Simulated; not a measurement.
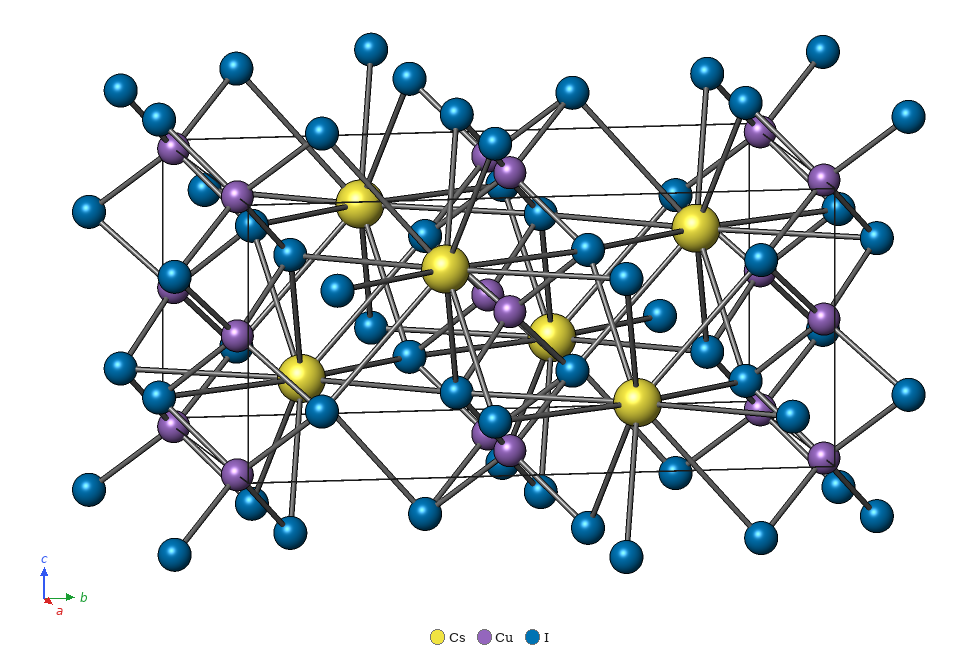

The figure gives a ball-and-stick picture of the atoms, viewed slightly off an axis. Lines trace the edges of the conventional unit cell. Some neighbours outside the box are added.

CsCu2I3, space group Cmcm (No. 63), a = 10.112 Å, b = 13.438 Å, c = 6.320 Å, α = 90.00°, β = 90.00°, γ = 90.00°. The model was built from a structure as deposited in the Crystallography Open Database. Earlier steps of the study may have refined or changed the cell and positions. An electronic-structure calculation with the program was run on it.

This one geometry was computed with an electronic-structure code (DFT, plane waves, PAW) at five levels of theory: PBE, HSE06, r2SCAN, PBE0 and LDA. It was relaxed beforehand with r2SCAN.

Which level gives the highest pressure at this volume, and what does that say about its equilibrium volume?

Answer. Highest: PBE (0.8 GPa), HSE06 (0.8 GPa) and PBE0 (0.7 GPa), which points to the largest equilibrium volume. Lowest, with the smallest volume: LDA (-2.6 GPa). Levels within 0.5 GPa of each other can't be told apart.

How does the band gap change with the level of theory?

Answer. LDA: a gap of 1.67 eV, direct; PBE: a gap of 1.88 eV, direct; r2SCAN: a gap of 2.36 eV, direct; HSE06: a gap of 3.22 eV, direct; PBE0: a gap of 3.91 eV, direct.

Collect the results in a table.

Answer.
| level | cutoff (eV) | k-mesh of the run's cell | gap (eV) | pressure (GPa) |
| --- | --- | --- | --- | --- |
| PBE | 420 | 4×4×4 | 1.88 | 0.8 |
| HSE06 | 420 | 2×2×2 | 3.22 | 0.8 |
| r2SCAN | 500 | 4×4×4 | 2.36 | 0.0 |
| PBE0 | 420 | 2×2×2 | 3.91 | 0.7 |
| LDA | 420 | 4×4×4 | 1.67 | -2.6 |

Gaps are taken on the k-mesh, the band path or extra points of each run.

Wall-clock times with 12 atoms in the input: LDA single point, 13 s; r2SCAN single point, 21 s; PBE band structure, 27 s; HSE06 single point, 2.8 min; PBE0 single point, 2.8 min. They ran on 4 threads of Intel Xeon 6975P-C (Granite Rapids). Launch command: `dft run input.yaml --threads 4 --pin off --max-ram 7372MiB --backend cpu --events-out ev --progress --plain --runs-dir out`. Each time covers all that its run computed. The hosts were shared, and the program was a development build.
